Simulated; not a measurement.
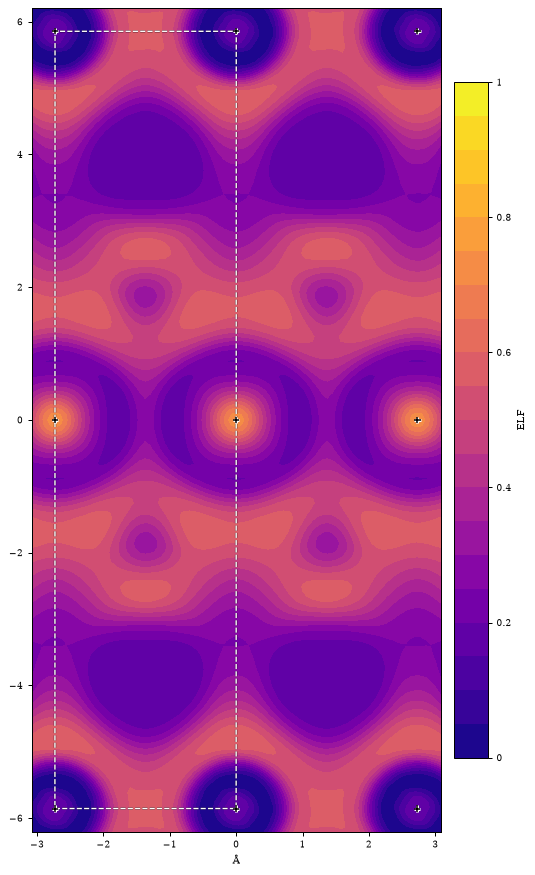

The ELF on a plane through atoms (crosses mark nuclei in the plane).

All numbers below come from DFT PBE, scalar-relativistic, plane waves, PAW.

Candidates:
A. Co, a = 2.56 Å, b = 2.56 Å, c = 3.94 Å, α = 90.00°, β = 90.00°, γ = 120.00°. Space group P-3m1; a structure from a database of computed crystals, not necessarily the ambient phase; changed on purpose from its base cell (strain +0.030 along x and y, -0.030 along z, atoms carried along); not relaxed (largest force 0.6 eV/Å); computed pressure about −5 GPa in this cell; spin-polarised.
B. AlNi, a = 2.73 Å, b = 2.73 Å, c = 11.71 Å, α = 90.01°, β = 89.99°, γ = 119.99°. Space group R-3m; a cell that goes back to a database of computed crystals (as listed there, or changed since), not necessarily the ambient phase; computed without spin polarisation.
C. MgO, a = 3.02 Å, b = 4.27 Å, c = 3.02 Å, α = 90.00°, β = 90.00°, γ = 90.00°. Space group Imm2; changed on purpose from its base cell (all O atoms moved -0.050 Å, as atom 2 along Cartesian [1 1 0]).

### Which candidate gave the map?

Candidate B: AlNi on the (010) plane of the conventional cell, which holds Al and Ni. Al–Al (2.73 Å): the ELF reaches about 0.55 near the midpoint. Ni–Ni (2.73 Å): the ELF is about 0.30 at the midpoint: no localised pair shows between them.

Wall time of the runs with 2 atoms in the input: PBE single point (2 runs), 3.2 to 39 s each on one thread of Intel Xeon Platinum 8488C (Sapphire Rapids); PBE cell relaxation, 2.3 min on one thread of Arm Neoverse V2. The times give a sense of scale, and aren't a controlled comparison. The hosts were shared with other jobs. The program was a development build.
